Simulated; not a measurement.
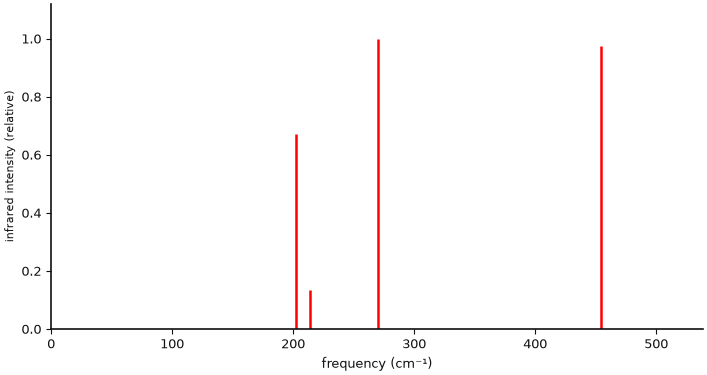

Plotted: infrared spectrum of the zone-centre phonons for HfO₂, space group P4_2/mnm (No. 136). The spectrum is scaled to its strongest line. These are zero-field (TO) frequencies; inactive modes don't show.

The given structure:
```xyz
6
Lattice="4.8303 0.0000 0.0000 0.0000 4.8303 0.0000 0.0000 0.0000 3.2097" Properties=species:S:1:pos:R:3 pbc="T T T"
Hf    0.0000    0.0000    0.0000
Hf    2.4151    2.4151    1.6048
O     0.9418    3.8885    1.6048
O     1.4734    1.4734    0.0000
O     3.3569    3.3569    0.0000
O     3.8885    0.9418    1.6048
```

How it was computed, with an electronic-structure code: perturbation theory at the zone centre of a relaxed insulator, optical modes (intensities summed over a level), dielectric tensors and Born charges, a negative frequency is imaginary, spin-unpolarised plane waves. Level: PBEsol.

periodic directions 3; potentials PAW; wave cutoff 420 eV; k mesh 4×4×6.

Question: Which are the strongest infrared lines?

Answer: The strongest infrared line is at 269.9 cm⁻¹, followed by 454.1 (97 % of it), 202.6 (67 % of it) and 214.2 (13 % of it).

Caveats: response not fully shown to be converged on the k mesh.

The computed values:

```json
{"frequency (cm⁻¹)": "91.9", "degeneracy": "1", "infrared ((debye/Å)²/amu)": "0"}
{"frequency (cm⁻¹)": "120.4", "degeneracy": "1", "infrared ((debye/Å)²/amu)": "0"}
{"frequency (cm⁻¹)": "202.6", "degeneracy": "2", "infrared ((debye/Å)²/amu)": "44.7"}
{"frequency (cm⁻¹)": "214.2", "degeneracy": "2", "infrared ((debye/Å)²/amu)": "8.95"}
{"frequency (cm⁻¹)": "269.9", "degeneracy": "1", "infrared ((debye/Å)²/amu)": "66.6"}
{"frequency (cm⁻¹)": "381.1", "degeneracy": "1", "infrared ((debye/Å)²/amu)": "0"}
{"frequency (cm⁻¹)": "410.4", "degeneracy": "1", "infrared ((debye/Å)²/amu)": "0"}
{"frequency (cm⁻¹)": "454.1", "degeneracy": "2", "infrared ((debye/Å)²/amu)": "64.8"}
{"frequency (cm⁻¹)": "480.3", "degeneracy": "2", "infrared ((debye/Å)²/amu)": "0"}
{"frequency (cm⁻¹)": "624.8", "degeneracy": "1", "infrared ((debye/Å)²/amu)": "0"}
{"frequency (cm⁻¹)": "787.1", "degeneracy": "1", "infrared ((debye/Å)²/amu)": "0"}
```

Cost: the PBEsol phonon run behind this took 66 s on 4 threads of Arm Neoverse V1, with a peak memory of 1.1 GiB. Launch command: `dft run input.yaml --threads 4 --pin off --max-ram 6451MiB --backend cpu --events-out ev --progress --plain --runs-dir out`. The host was shared, so the time is rough. The program was a development build.
